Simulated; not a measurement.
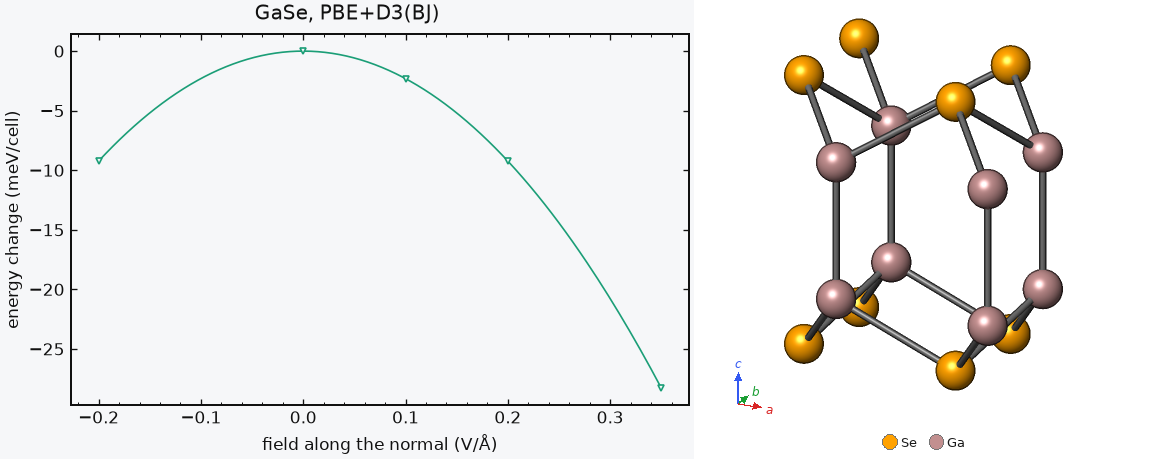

Computed with an electronic-structure code: a free-standing sheet in an external electric field along +c, atoms held, the sheet is isolated along c, plane waves with PAW datasets, Γ-centred k mesh. Level: PBE with D3(BJ), no spin polarisation.

- wave cutoff: 420 eV
- k mesh: 12×12×1
- occupations: Gaussian
- smearing width: 0.02 eV
- cell kind: slab
- boundary: isolated

Structure:
```yaml
crystal:
  lattice:
    - [3.77013, 0.00000, 0.00000]
    - [-1.88507, 3.26503, 0.00000]
    - [0.00000, 0.00000, 35.59096]
  atoms:
    - { symbol: Se, position: [0.33333, 0.66667, 0.43246] }
    - { symbol: Ga, position: [0.66667, 0.33333, 0.46566] }
    - { symbol: Ga, position: [0.66667, 0.33333, 0.53437] }
    - { symbol: Se, position: [0.33333, 0.66667, 0.56757] }
```

Energy change against field along the normal for GaSe (a slab or sheet, periodic in two directions). The slab (repeated in the plane, vacuum cut away) is drawn beside the plot.

A parabola through the points at small field, E = −pF − αF²/2, gives a polarisability α of 0.46 e·Å²/V per cell and a dipole p of 0.000 e·Å, zero within the fit. Among the computed points the energy change is highest at 0.00 V/Å and falls on both sides, to −9.23 meV/cell at −0.20 V/Å and −28.28 meV/cell at 0.35 V/Å, as the field polarises the system.

Limits of the calculation: xc potential rough in thin density.

Run times: 4 timed runs behind this (PBE+D3(BJ) single point; inputs of 4 atoms) needed 49 to 65 s of wall time each, on 2 threads of Intel Xeon at 2.5 GHz (Skylake/Cascade Lake). Launch command: `dft run input.yaml --threads 2 --pin off --max-ram 5120MiB --backend cpu --events-out ev --progress --plain --runs-dir out`. The hosts were shared, so the times are rough. The program was a development build.
